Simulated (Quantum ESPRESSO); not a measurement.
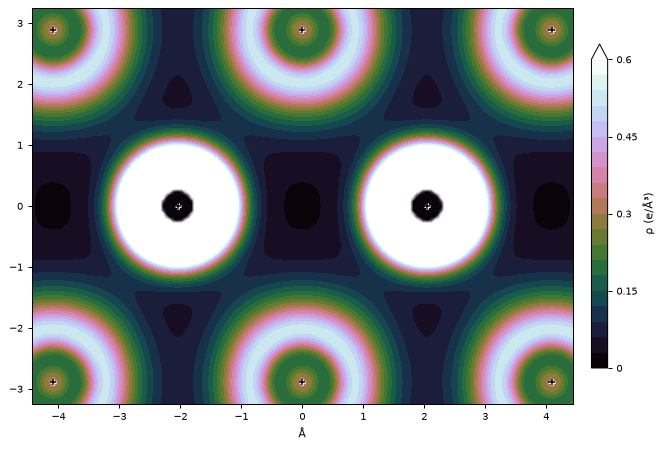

The valence pseudo-density on a plane through atoms (crosses mark nuclei in the plane).

These are results of Kohn-Sham DFT of a periodic cell, PBE, SSSP 1.3 efficiency PBE (Quantum ESPRESSO), not measurements.

Candidates:
A. Na2S, a = 6.55 Å, b = 6.55 Å, c = 6.55 Å, α = 90.00°, β = 90.00°, γ = 90.00°. Space group Fm-3m.
B. HfS, a = 3.39 Å, b = 3.39 Å, c = 3.43 Å, α = 90.00°, β = 90.00°, γ = 120.00°. Space group P-6m2; a cell that goes back to a database of computed crystals (as listed there, or changed since), not necessarily the ambient phase; computed pressure about 2 GPa in this cell.
C. SrTe, a = 4.09 Å, b = 4.09 Å, c = 4.09 Å, α = 90.00°, β = 90.00°, γ = 90.00°. Space group Pm-3m; a cell that goes back to a database of computed crystals (as listed there, or changed since), not necessarily the ambient phase.

Which system is this?

Candidate C: SrTe on the (101̄) plane of the conventional cell, which holds Te and Sr. Sr–Te (3.54 Å): the density is about 0.11 e/Å³ at the midpoint, with its minimum of 0.09 e/Å³ about 1.5 Å from Sr.

Time and hardware: 3 timed runs behind this (PBE single point; inputs of 2 to 3 atoms) took 21 to 36 s of wall time each, on one thread of Arm Neoverse V2 or Intel Xeon Platinum 8488C (Sapphire Rapids). The hosts were shared, so the times are rough. The version of Quantum ESPRESSO was 7.5.
